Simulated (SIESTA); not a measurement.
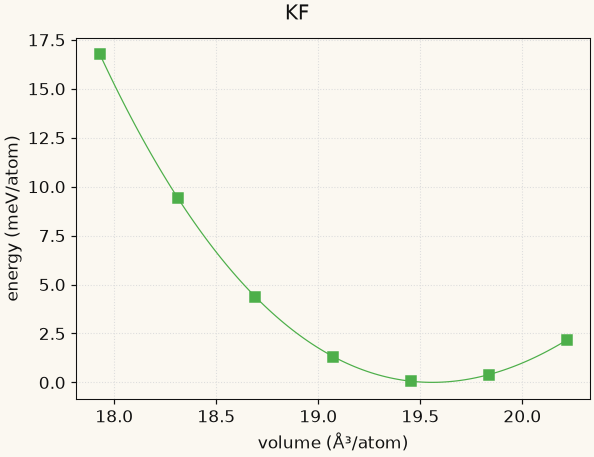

Plotted: energy against volume for KF, space group Fm-3m (No. 225).

Structure:
```cif
data_structure
_symmetry_space_group_name_H-M 'P 1'
_symmetry_Int_Tables_number 1
_cell_length_a 3.7786
_cell_length_b 3.7786
_cell_length_c 3.7786
_cell_angle_alpha 60.000
_cell_angle_beta 60.000
_cell_angle_gamma 60.000
_cell_volume 38.15
loop_
_atom_site_label
_atom_site_type_symbol
_atom_site_fract_x
_atom_site_fract_y
_atom_site_fract_z
_atom_site_occupancy
K1 K 0.00000 0.00000 0.00000 1
F1 F 0.50000 0.50000 0.50000 1
```

Calculation (SIESTA 5.4.2): DFT in numerical atomic orbitals with pseudopotentials, no spin polarisation; energies at scaled volumes of the given cell, shape and fractions fixed, counted from the fit's minimum, third-order Birch-Murnaghan fit. Level: PBE.

```json
{"setting": "k mesh", "value": "9×9×9"}
{"setting": "occupations", "value": "Fermi–Dirac"}
{"setting": "smearing width", "value": "0.05 eV"}
{"setting": "potentials", "value": "PseudoDojo 0.4 standard, converted to PSML, two zetas on semicore shells"}
{"setting": "program settings", "value": "basis DZP, mesh cutoff 800 Ry"}
```

From this curve and the settings, what does the calculation give for the pressure at the same points?

The pressure falls from 3.61 GPa at volume 17.93 Å³/atom to −1.05 GPa at 20.22 Å³/atom, and changes sign near 19.56 Å³/atom.

```
volume (Å³/atom)  pressure (GPa)
           17.93            3.61
           18.31            2.56
           18.69            1.72
           19.07            0.87
           19.46            0.17
           19.84           -0.44
           20.22           -1.05
```

Limits of the calculation: mulliken charges mean little with such far-reaching orbitals.

A run of the PBE equation of state behind this (2 atoms in its input) took 4 min on one thread of Arm Neoverse V2. The host was shared, so the time is rough.
